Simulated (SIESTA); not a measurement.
## Energy of ScS along an even scaling of the cell

System: ScS (Fm-3m, 2 atoms in the cell).
Method: Kohn-Sham DFT of a periodic cell, PBE, PseudoDojo 0.4 standard, converted to PSML, no spin polarisation (SIESTA 5.4.2).

The 7 runs differ only in the geometry, by an even scaling of the cell at fixed fractional positions. The structure derives from an entry of the Crystallography Open Database.

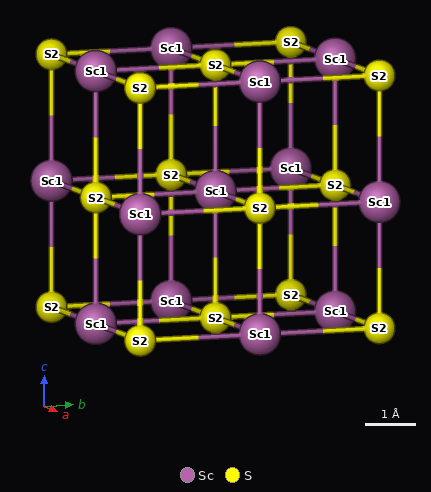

Figure 1. The structure of run 4 (ball-and-stick view of the cell 4 times as large as that of the calculation, set on its symmetry axes, seen slightly off an axis; atoms are numbered from 1 in the order of the input).

### Input of run 4
```
SystemName                      ScS
SystemLabel                     ScS
NumberOfSpecies                 2
NumberOfAtoms                   2
%block ChemicalSpeciesLabel
  1  21 Sc
  2  16 S
%endblock ChemicalSpeciesLabel

LatticeConstant                 1.0 Ang
%block LatticeVectors
     0.0000000000     2.5830000000     2.5830000000
     2.5830000000     0.0000000000     2.5830000000
     2.5830000000     2.5830000000     0.0000000000
%endblock LatticeVectors
AtomicCoordinatesFormat         Fractional
%block AtomicCoordinatesAndAtomicSpecies
     0.5000000000     0.5000000000     0.5000000000  1  Sc
     0.0000000000     0.0000000000     0.0000000000  2  S
%endblock AtomicCoordinatesAndAtomicSpecies

%block kgrid.MonkhorstPack
    9   0   0  0.0
    0   9   0  0.0
    0   0   9  0.0
%endblock kgrid.MonkhorstPack
XC.Functional                   GGA
XC.Authors                      PBE
PAO.BasisSize                   TZDP
PAO.EnergyShift                 0.002 Ry
Mesh.Cutoff                     800 Ry
OccupationFunction              FD
ElectronicTemperature           0.05 eV
MaxSCFIterations                120
SCF.MustConverge                false
SCF.Mixer.Method                Pulay
SCF.Mixer.Weight                0.25
SCF.Mixer.History               8
SCF.DM.Tolerance                5.0e-05
SCF.H.Tolerance                 1.0e-03 eV
WriteForces                     true
Charge.Mulliken                 end
%block PAO.PolarizationScheme
  Sc non-perturbative
  S non-perturbative
%endblock PAO.PolarizationScheme
%block PAO.Basis
  Sc 5
  n=3 0 1
    3.435
  n=4 0 3
    9.500 0.000 0.000
  n=3 1 1
    3.937
  n=4 1 2
    9.500 0.000
  n=3 2 3
    7.415 0.000 0.000
%endblock PAO.Basis
```

Command:
```bash
siesta < ScS.fdf > ScS.out 2>&1
```

Run 2 differs from it as follows:
```diff
-     0.0000000000     2.5830000000     2.5830000000
-     2.5830000000     0.0000000000     2.5830000000
-     2.5830000000     2.5830000000     0.0000000000
+     0.0000000000     2.5480903152     2.5480903152
+     2.5480903152     0.0000000000     2.5480903152
+     2.5480903152     2.5480903152     0.0000000000
```

### Results, with one run withheld

| run | volume per atom (Å³) | free energy per atom, from the lowest run given (meV) | pressure (GPa) |
| --- | --- | --- | --- |
| 1 | 16.199 | 51.74 | 11.46 |
| 2 | 16.544 | ? | ? |
| 3 | 16.889 | 15.00 | 5.81 |
| 4 | 17.233 | 5.19 | 3.36 |
| 5 | 17.578 | 0.36 | 1.17 |
| 6 | 17.923 | 0.00 | −0.82 |
| 7 | 18.267 | 3.77 | −2.63 |

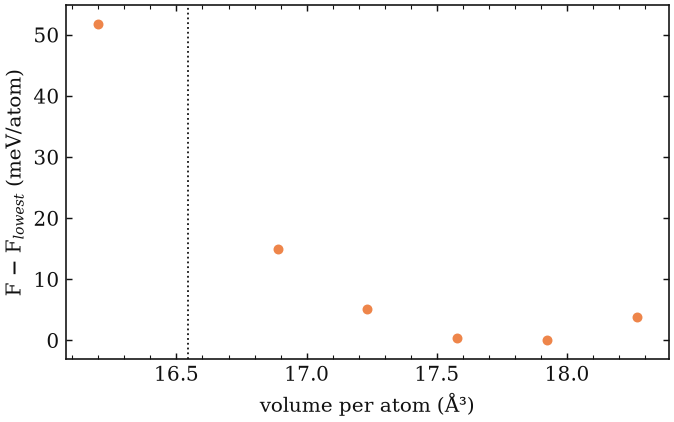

Figure 2. Free energy per atom of the runs given; the dotted line marks run 2.

What should run 2 give?

A cubic polynomial in V^(−2/3) (the Birch–Murnaghan form), fitted to the 6 runs given, misses them by at most 0.02 meV per atom. With x = V^(−2/3) − 0.14935 Å⁻², it reads F = 3.4219 + 2997 x + 5.9229e+05 x² + 71190 x³ (meV per atom). At run 2 it gives 30.33 meV per atom, and the run itself gives 30.31. The slope of the fit gives a pressure −dF/dV of 8.48 GPa there, and the run prints 8.46 GPa. The fit has its minimum at 17.776 Å³ per atom, where V d²F/dV² gives 102 GPa: the bulk modulus at this level, since symmetry fixes the shape and the positions.

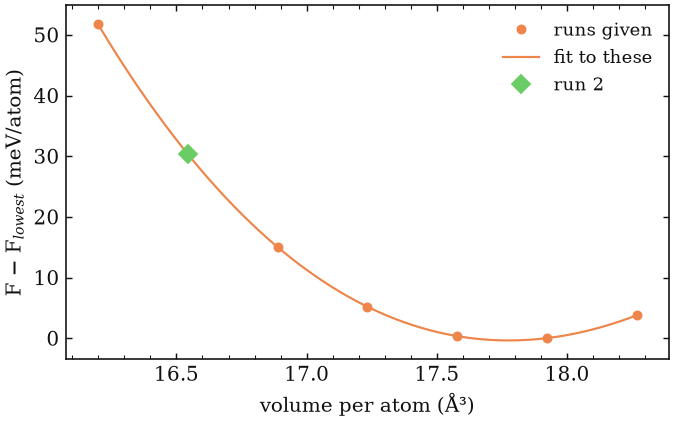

Figure 3. The fit and the withheld run.

### Some lines of the output (run 2)
```
[...]
outcell: Cell volume (Ang**3)        :     33.0883
stepf: Fermi-Dirac step function
siesta: Etot    =     -1620.325403
siesta: FreeEng =     -1620.334132
        iscf     Eharris(eV)        E_KS(eV)     FreeEng(eV)     dDmax    Ef(eV) dHmax(eV)
siesta: E_KS(eV) =            -1620.6952
siesta: E_KS - E_eggbox =     -1620.6952
siesta: Etot    =     -1620.695166
siesta: FreeEng =     -1620.702918
siesta:         Fermi =      -5.256496
siesta: Cell volume =         33.088299 Ang**3
    Orbital volume contribution        =           3.685990 eV
```

Notes: Points of doubt noted for this run: mulliken charges of long orbitals. The cell holds an odd number of electrons but the run has no spin polarisation, so it comes out as a metal. With a small basis of atomic orbitals these values can differ much from converged plane-wave results.

Time and hardware: 7 timed runs behind this (PBE single point; inputs of 2 atoms) took 90 s to 1.7 min of wall time each (median 97 s), on one thread of Arm Neoverse V2. Launch command of the longest: `siesta ScS.fdf > ScS.out 2>&1`. The hosts were shared with other jobs, which can slow a run.
